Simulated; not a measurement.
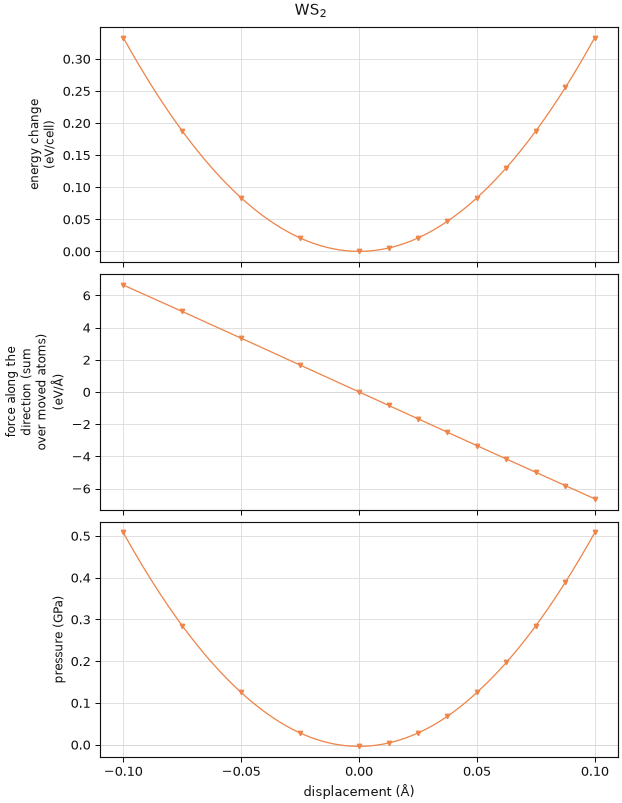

The figure shows the energy change, force along the direction (sum over moved atoms) and pressure against displacement for WS₂, space group P-3m1 (No. 164).

The given structure:
```yaml
crystal:
  lattice:
    - [3.18141, 0.00000, 0.00000]
    - [-1.59071, 2.75518, 0.00000]
    - [0.00000, 0.00000, 23.68815]
  atoms:
    - { symbol: W, position: [0.33333, 0.66667, 0.63794] }
    - { symbol: W, position: [0.66667, 0.33333, 0.36206] }
    - { symbol: S, position: [0.33333, 0.66667, 0.29624] }
    - { symbol: S, position: [0.66667, 0.33333, 0.57210] }
    - { symbol: S, position: [0.33333, 0.66667, 0.42790] }
    - { symbol: S, position: [0.66667, 0.33333, 0.70376] }
```

Method: all atoms of one element of a crystal moved along a line, all else fixed, by plane-wave density functional theory with PAW datasets, free energies less that of the undisturbed cell, pressure positive in compression; scalar-relativistic. Level: r2SCAN, no spin polarisation.

wave cutoff 500 eV; k mesh 12×12×2; occupations Gaussian; smearing width 0.05 eV; k shift (0, 0, 0) (mesh steps); start relaxed; moved element S; direction (0, 0, 1) (Cartesian unit vector).

The points at displacement −0.075, −0.025, 0.05 and 0.1 follow from computed ones by symmetry.

Question: Is the starting structure at a minimum along this coordinate?

Answer: Yes: the energy rises on both sides of the starting structure, which is therefore a minimum along this path.

Question: How does the force along the direction (sum over moved atoms) vary with displacement?

Answer: It falls from 6.6 eV/Å at displacement −0.1000 Å to −6.6 eV/Å at 0.1000 Å, and changes sign near 0.000 Å.

Question: How does the pressure vary with displacement?

Answer: It goes from 0.508 GPa at displacement −0.1000 Å to 0.508 GPa at 0.1000 Å, not monotonically, with a low of −0.004 GPa at 0.0000 Å.

Question: What does the calculation give for the harmonic force constant k (E = k x²/2 near the start)?

Answer: 66.9 eV/Å².

Timing: 9 of the runs behind this (r2SCAN single point; inputs of 6 atoms) needed 28 to 57 s of wall time each (median 44 s), on one thread of Intel Xeon at 2.7 GHz. Launch command: `dft run input.yaml --threads 1 --pin off --max-ram 2560MiB --backend cpu --events-out ev --progress --plain --runs-dir out`. The hosts were shared, and the program was a development build.
